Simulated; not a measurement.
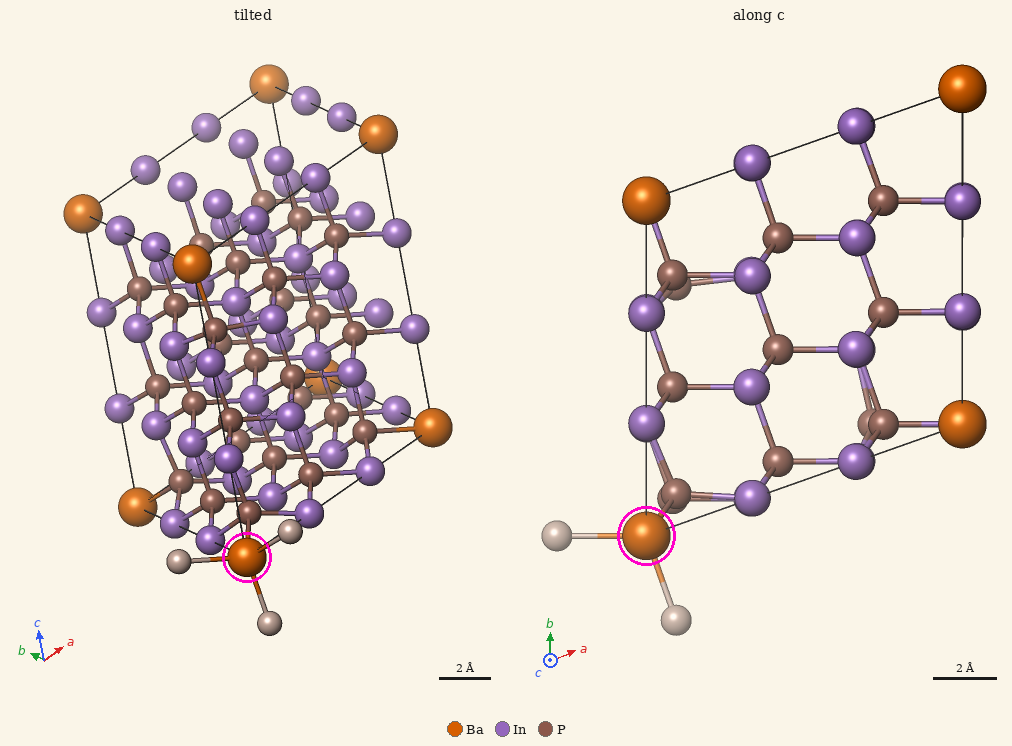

The figure gives a ball-and-stick picture of the atoms, viewed slightly off an axis and along the c axis. Atoms at the boundary of the simulation cell (the box) are drawn once for each face, edge or corner they touch. The neighbours of the ringed atom that lie outside the box are added in fainter colours.

Unit-cell dimensions: a = 12.433 Å, b = 12.433 Å, c = 12.433 Å, α = 60.00°, β = 60.00°, γ = 60.00°.

The composition is BaIn₂₆P₂₇.

Q: Identify the Bravais lattice.

A: Face-centred cubic.

Q: Which atom does the ring mark, and what are its neighbours?

A: It is the only barium atom in the cell, bonded to four P in a tetrahedral arrangement at about 2.9 Å.

Q: What surrounds each In atom?

A: Four P in a tetrahedral arrangement at about 2.5 Å.

Q: Describe the bonded network.

A: The bonds build a three-dimensional framework.

The model was built from a structure as deposited in the Crystallography Open Database, repeated into a supercell with a point defect put in. The atoms were relaxed in a fixed cell with DFT, PBE, plane-wave PAW, scalar-relativistic.

At this level of theory the cell isn't at rest (compressed, at 5 GPa), so its distances can differ from those at equilibrium, the more so the softer the solid.

Run time: a run of the calculation behind this (54 atoms in its input) took 1.8 min on 4 threads of Arm Neoverse V2, with a peak memory of 6.3 GiB. Command: `dft run input.yaml --threads 4 --pin off --max-ram 8192MiB --backend cpu --events-out ev --progress --plain --runs-dir out`. The host was shared, so the time is rough. The program was a development build.
